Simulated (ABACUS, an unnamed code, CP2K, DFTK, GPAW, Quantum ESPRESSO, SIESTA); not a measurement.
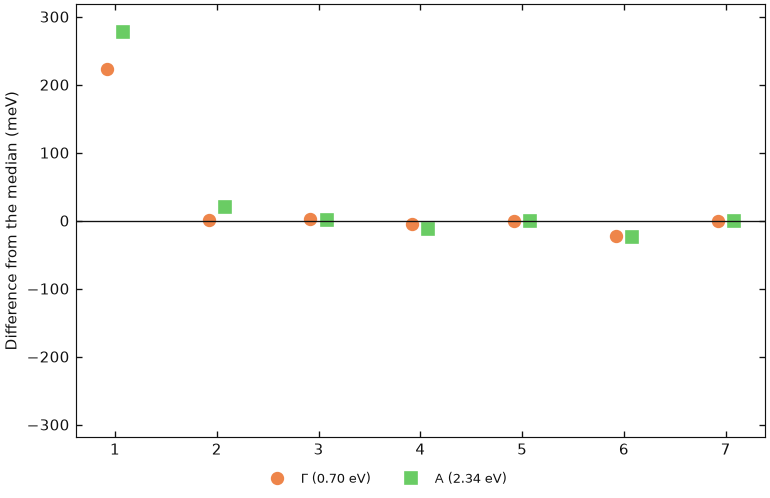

Lowest conduction level at each named k point, counted from the valence-band top at Γ, for wurtzite CdSe, space group P6_3mc (No. 186), 4 atoms in the cell; a = 4.300 Å, c = 7.020 Å (hexagonal axes). Seven programs ran PBE (no spin polarisation, no spin-orbit coupling) on the same cell and 7×7×4 k mesh. The plot shows each result less the median of the plane-wave runs, which the legend gives.

> The programs are ABACUS, the unnamed code, CP2K, DFTK, GPAW, Quantum ESPRESSO and SIESTA. Which number lies farthest out, and which program is it likely to be?

Number 1, off by +277 meV at A; it is SIESTA (local basis). The numbers: 1 SIESTA; 2 CP2K; 3 the unnamed code; 4 GPAW; 5 DFTK; 6 Quantum ESPRESSO; 7 ABACUS.

The plane-wave programs (unnamed code, ABACUS, GPAW, Quantum ESPRESSO and DFTK) agree within 26 meV at these points; their potentials differ as well, also in the shells treated as valence. SIESTA departs by up to +277 meV (at A) and CP2K departs by up to +20 meV (at A).

| program | kind | valence electrons | Γ (eV) | A (eV) |
| --- | --- | --- | --- | --- |
| SIESTA | local basis | 72 | 0.924 | 2.616 |
| CP2K | local basis | 36 | 0.702 | 2.359 |
| unnamed code | plane waves | 72 | 0.703 | 2.340 |
| GPAW | plane waves | 36 | 0.696 | 2.327 |
| DFTK | plane waves | 72 | 0.701 | 2.339 |
| Quantum ESPRESSO | plane waves | 36 | 0.678 | 2.315 |
| ABACUS | plane waves | 72 | 0.701 | 2.339 |

Settings. PseudoDojo 0.4 standard (PBE files), Fermi-Dirac smearing of 0.05 eV (SIESTA 5.4.2). POTENTIAL_UZH Cd GTH-PBE-q12, Se GTH-PBE-q6; TZVP-MOLOPT-PBE-GTH basis, Fermi-Dirac smearing of 0.026 eV (CP2K 2026.2). Unnamed-code PAW, 420 eV cutoff, Fermi-Dirac smearing of 0.05 eV (unnamed code). GPAW PAW data sets (gpaw-data 1.2.1), 600 eV cutoff, Fermi-Dirac smearing of 0.05 eV (GPAW 26.7.0). dojo.nc.sr.pbe.v0_4_1.standard.upf (PBE), 1388 eV cutoff, Fermi-Dirac smearing of 0.05 eV (DFTK 0.8.2). SSSP 1.3 efficiency PBE, 816 eV cutoff, Fermi-Dirac smearing of 0.05 eV (Quantum ESPRESSO). PseudoDojo NC SR 0.4.1 PBE standard, 1401 eV cutoff, Fermi-Dirac smearing of 0.05 eV (ABACUS 3.10.1).

Spin-orbit coupling is left out, which matters for Se. LDA, GGA and most meta-GGA functionals understate gaps. SIESTA and CP2K: the basis of atomic orbitals isn't converged, which shifts gaps and empty levels.

Wall times with 4 atoms in the input: PBE single point in the unnamed code, 8.9 s on one thread. The hosts were shared, and the unnamed code was a development build. Quantum ESPRESSO was version 7.5.
